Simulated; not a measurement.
## TiO2: one change and its effect

System: TiO2 (R-3m, 3 atoms in the cell).
Method of run 1: Kohn-Sham DFT of a periodic cell, PBE0, built-in PAW, no spin polarisation.

The structure derives from a Materials Project entry. Text and figures count atoms from 1; the logs count them from 0 in places.

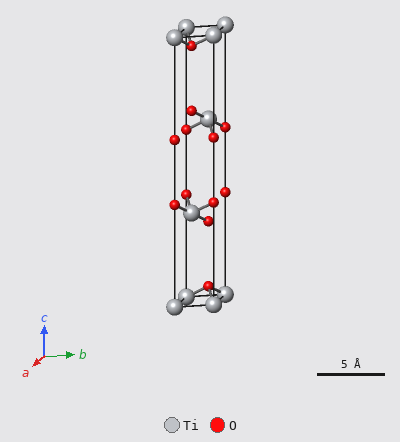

**Figure 1.** The structure as given in the input (ball-and-stick view of the cell 3 times as large as that of the calculation, set on its symmetry axes, seen slightly off an axis). An atom can appear more than once, as a periodic image. Near neighbours in the periodic cell (some may lie outside the picture): Ti has 6 O at 1.98 Å; O has 3 Ti at 1.98 Å.

### The input, run 1
```yaml
crystal:
  lattice:
    - [1.4973312015, 0.8644845722, 6.9815443949]
    - [-1.4973312015, 0.8644845722, 6.9815443949]
    - [0.0, -1.7289691445, 6.9815443949]
  atoms:
    - { symbol: Ti, position: [0.0, 0.0, 0.0] }
    - { symbol: O, position: [0.379533, 0.379533, 0.379533] }
    - { symbol: O, position: [0.620467, 0.620467, 0.620467] }
hamiltonian:
  xc: pbe0
  pseudopotentials: { kind: paw }
kpoints:
  mp_grid: { grid: [6, 6, 6] }
scf:
  occupations: { method: fermi_dirac, width: 0.05 }
output:
  forces: true
  stress: true
  eigenvalues: true
relax:
  f_tol: 0.01
  max_steps: 40
  cell: { stress_tol: 0.05 }
```

Hardware: 1 × NVIDIA H100 80GB HBM3, 2 threads of AMD EPYC (Zen 3), 1656 GiB of memory available, shared host.

### Output, shortened to warnings, some set-up lines, iterations and results (run 1)
```
Basis set: ecut = 420 eV, 1031 PW (Γ), FFT grids on a1−a3, a2−a3, a3, exchange–correlation on 48×48×100 points (8 copies of the dense FFT grid, shifted against one another)
Symmetry: 12 space group operations
k-points: 32 of 216
Initial density: superposition of atomic densities (neutral atoms: chi_scale 0, normalization atom), corrected by the library's trained network
[...]
SCF iter   1: F=—  HF=-3638.320898 eV  |F-HF|=—  |Δ(HF+E_count)|=         —  Δρ=4.24e-3  dr2=3.35e-3  ethr=1.77e-3  ⟨swp⟩=5.2  Hψ=2090  notcnv=0
SCF iter   2: F=—  HF=-3638.321783 eV  |F-HF|=—  |Δ(HF+E_count)|=   8.85e-4  Δρ=2.81e-3  dr2=3.14e-3  ethr=1.39e-5  ⟨swp⟩=4.6  Hψ=1582  notcnv=0  defer=6
SCF iter   3: F=—  HF=-3638.321741 eV  |F-HF|=—  |Δ(HF+E_count)|=   4.17e-5  Δρ=2.21e-3  dr2=2.40e-3  ethr=1.31e-5  ⟨swp⟩=4.4  Hψ=1398  notcnv=0
SCF iter   4: F=—  HF=-3638.321392 eV  |F-HF|=—  |Δ(HF+E_count)|=   3.49e-4  Δρ=2.38e-4  dr2=9.42e-6  ethr=4.61e-8  ⟨swp⟩=4.6  Hψ=2339  notcnv=0
SCF iter   5: F=—  HF=-3638.321401 eV  |F-HF|=—  |Δ(HF+E_count)|=   9.10e-6  Δρ=6.13e-5  dr2=6.49e-7  ethr=3.93e-8  ⟨swp⟩=3.0  Hψ=1017  notcnv=0
[... 129 lines ...]
SCF 19 converged in 8 iterations: F = -3637.927242 eV  dr2 = 1.38e-12
SCF iter   1: F=—  HF=-3637.927242 eV  |F-HF|=—  |Δ(HF+E_count)|=         —  Δρ=2.88e-7  dr2=3.24e-11  ethr=6.86e-12  ⟨swp⟩=11.9  Hψ=1801  notcnv=0
SCF iter   2: F=-3637.927242 eV  HF=-3637.927242 eV  |F-HF|=9.09e-13  |Δ(HF+E_count)|=  4.55e-12  Δρ=3.42e-8  dr2=5.78e-13  ethr=1.00e-12  ⟨swp⟩=2.0  Hψ=896  notcnv=0
SCF 20 converged in 2 iterations: F = -3637.927242 eV  dr2 = 5.78e-13
relax step   7: F+E_penalty+E_count = -3637.92724240 eV  Δ(F+E_penalty+E_count) = +1.888e-4 eV  max|allowed force component| = 1.185e-4 eV/Å  Δτ_max = 0.0000 Å  P = -0.010 …
basis re-selected at this cell: Δ(F+E_penalty+E_count) = +1.888e-4 eV, ΔP = -0.004 GPa vs the last step (what re-selecting the basis moved, of the pressure what is left beyond the Pulay correction that the steps carried, after the strain that the cell walked since its last selection, with what the …
hybrid SCF converged: 2 outer / 10 inner (+0 warm-up), last move |dexx| = 6.68e-12 eV, tail = 1.35e-12 eV
Stability not checked: this state was not tested for a lower state beside it, because the functional holds exact exchange (a hybrid, or Hartree-Fock), whose exchange loop this test does not read (fock_operator; see scf.lower_state_search)
Free energy (F): -3637.927242 eV
Frozen-core exchange: fock
Harris-Foulkes:  -3637.927242 eV  (|F-HF|=9.09e-13)
Internal energy: -3637.927242 eV  (E = F + TS)
E sigma→0 (E₀):  -3637.927242 eV
Fermi energy:    2.690365 eV
--- Per-component energies (eV) ---
  E_band       = -431.552643
  E_kinetic    = 625.815488
  E_local      = -4156.831207  (includes V_loc(G=0)·N_el)
  E_nonlocal   = 93.145062
  E_hartree    = 1808.244964
  E_xc         = -190.956639
  E_vxc        = -241.703386  (∫ρ·V_xc dr)
  E_exx        = -88.498244  (= α·E_x^exact, valence–valence)
  E_paw        = -1327.278479  (= ΣΔE_a)
  E_vpaw       = -191.477137  (= ΣTr[D̂ρ^β])
  E_aug_tail   = 0.005082  (compensation charges beyond the density's cutoff)
  E_ewald      = -401.355121
  E_core_change = -0.218148  (= ΣΔE_core)
  E_smearing   = -0.000000  (= −TS)
  E_closure    = -0.000001  (closes the sum)
  Σ components = -3637.927242   (vs F -3637.927242, Δ=0.00e0)
--- Forces (eV/Å), atoms counted from 1 ---
  atom   1  Ti     0.00000000     0.00000000    -0.00000000
  atom   2  O     -0.00000000    -0.00000000     0.00011853
  atom   3  O      0.00000000     0.00000000    -0.00011853
  max |Σ_I F_I| component: 5.51e-25 eV/Å
--- Stress (GPa, compression-positive) ---
       -0.006101       0.000000       0.000000
        0.000000      -0.006101       0.000000
        0.000000       0.000000      -0.017186
  P = ⅓ Tr σ = -0.0098 GPa (-0.098 kbar)
[...]
```

Run 2 used a changed input.

### The two runs side by side

| quantity | run 1 | run 2 |
| --- | --- | --- |
| outcome | converged | converged |
| free energy per atom (eV) | −1212.6424 | −1212.5073 |
| gap on the mesh (eV) | 5.17 | 4.40 |
| pressure (GPa) | −0.01 | −0.01 |
| largest force (eV/Å) | 0.000 | 0.000 |
| irreducible k-points | 32 | 32 |
| wall time (shared host) | 1.9 min | 2.4 min |

What was changed in the input?

The change (lines with − go, lines with + come):
```diff
-  xc: pbe0
+  xc: hse06
```

The total energies belong to different methods, so their difference says nothing on which is more stable or more accurate. The gap on the mesh goes from 5.17 to 4.40 eV. The functional changes from PBE0 to HSE06.

### Output, shortened to warnings, some set-up lines, iterations and results (run 2)
```
Basis set: ecut = 420 eV, 1031 PW (Γ), FFT grids on a1−a3, a2−a3, a3, exchange–correlation on 48×48×100 points (8 copies of the dense FFT grid, shifted against one another)
Symmetry: 12 space group operations
k-points: 32 of 216
Initial density: superposition of atomic densities (neutral atoms: chi_scale 0, normalization atom), corrected by the library's trained network
[...]
SCF iter   1: F=—  HF=-3638.321775 eV  |F-HF|=—  |Δ(HF+E_count)|=         —  Δρ=4.24e-3  dr2=3.35e-3  ethr=1.77e-3  ⟨swp⟩=5.2  Hψ=2090  notcnv=0
SCF iter   2: F=—  HF=-3638.322659 eV  |F-HF|=—  |Δ(HF+E_count)|=   8.84e-4  Δρ=2.82e-3  dr2=3.15e-3  ethr=1.40e-5  ⟨swp⟩=4.6  Hψ=1582  notcnv=0  defer=6
SCF iter   3: F=—  HF=-3638.322615 eV  |F-HF|=—  |Δ(HF+E_count)|=   4.46e-5  Δρ=2.21e-3  dr2=2.40e-3  ethr=1.31e-5  ⟨swp⟩=4.4  Hψ=1398  notcnv=0
SCF iter   4: F=—  HF=-3638.322265 eV  |F-HF|=—  |Δ(HF+E_count)|=   3.49e-4  Δρ=2.39e-4  dr2=9.12e-6  ethr=4.87e-8  ⟨swp⟩=4.5  Hψ=2330  notcnv=0
SCF iter   5: F=—  HF=-3638.322275 eV  |F-HF|=—  |Δ(HF+E_count)|=   9.35e-6  Δρ=6.14e-5  dr2=6.49e-7  ethr=3.80e-8  ⟨swp⟩=3.0  Hψ=1014  notcnv=0
[... 129 lines ...]
SCF 19 converged in 8 iterations: F = -3637.521873 eV  dr2 = 1.46e-12
SCF iter   1: F=—  HF=-3637.521873 eV  |F-HF|=—  |Δ(HF+E_count)|=         —  Δρ=3.44e-7  dr2=4.20e-11  ethr=6.31e-12  ⟨swp⟩=11.7  Hψ=1879  notcnv=0
SCF iter   2: F=-3637.521873 eV  HF=-3637.521873 eV  |F-HF|=9.09e-13  |Δ(HF+E_count)|=  1.05e-11  Δρ=4.24e-8  dr2=5.99e-13  ethr=1.00e-12  ⟨swp⟩=2.0  Hψ=896  notcnv=0
SCF 20 converged in 2 iterations: F = -3637.521873 eV  dr2 = 5.99e-13
relax step   7: F+E_penalty+E_count = -3637.52187323 eV  Δ(F+E_penalty+E_count) = +2.683e-4 eV  max|allowed force component| = 1.097e-4 eV/Å  Δτ_max = 0.0000 Å  P = -0.011 …
basis re-selected at this cell: Δ(F+E_penalty+E_count) = +2.683e-4 eV, ΔP = -0.005 GPa vs the last step (what re-selecting the basis moved, of the pressure what is left beyond the Pulay correction that the steps carried, after the strain that the cell walked since its last selection, with what the …
hybrid SCF converged: 2 outer / 10 inner (+0 warm-up), last move |dexx| = 7.22e-12 eV, tail = 1.46e-12 eV
Stability not checked: this state was not tested for a lower state beside it, because the functional holds exact exchange (a hybrid, or Hartree-Fock), whose exchange loop this test does not read (fock_operator; see scf.lower_state_search)
Free energy (F): -3637.521873 eV
Frozen-core exchange: fock
Harris-Foulkes:  -3637.521873 eV  (|F-HF|=9.09e-13)
Internal energy: -3637.521873 eV  (E = F + TS)
E sigma→0 (E₀):  -3637.521873 eV
Fermi energy:    2.706957 eV
--- Per-component energies (eV) ---
  E_band       = -421.330771
  E_kinetic    = 625.827324
  E_local      = -4153.789493  (includes V_loc(G=0)·N_el)
  E_nonlocal   = 92.949221
  E_hartree    = 1806.959935
  E_xc         = -198.529566
  E_vxc        = -249.219646  (∫ρ·V_xc dr)
  E_exx        = -78.502280  (= α·E_x^exact, valence–valence)
  E_paw        = -1329.295522  (= ΣΔE_a)
  E_vpaw       = -194.018578  (= ΣTr[D̂ρ^β])
  E_aug_tail   = 0.005074  (compensation charges beyond the density's cutoff)
  E_ewald      = -402.921308
  E_core_change = -0.225258  (= ΣΔE_core)
  E_smearing   = -0.000000  (= −TS)
  E_closure    = -0.000001  (closes the sum)
  Σ components = -3637.521873   (vs F -3637.521873, Δ=0.00e0)
--- Forces (eV/Å), atoms counted from 1 ---
  atom   1  Ti     0.00000000    -0.00000000     0.00000000
  atom   2  O     -0.00000000    -0.00000000     0.00010971
  atom   3  O      0.00000000     0.00000000    -0.00010971
  max |Σ_I F_I| component: 1.38e-25 eV/Å
--- Stress (GPa, compression-positive) ---
       -0.006394       0.000000       0.000000
        0.000000      -0.006394       0.000000
        0.000000       0.000000      -0.020291
  P = ⅓ Tr σ = -0.0110 GPa (-0.110 kbar)
[...]
```
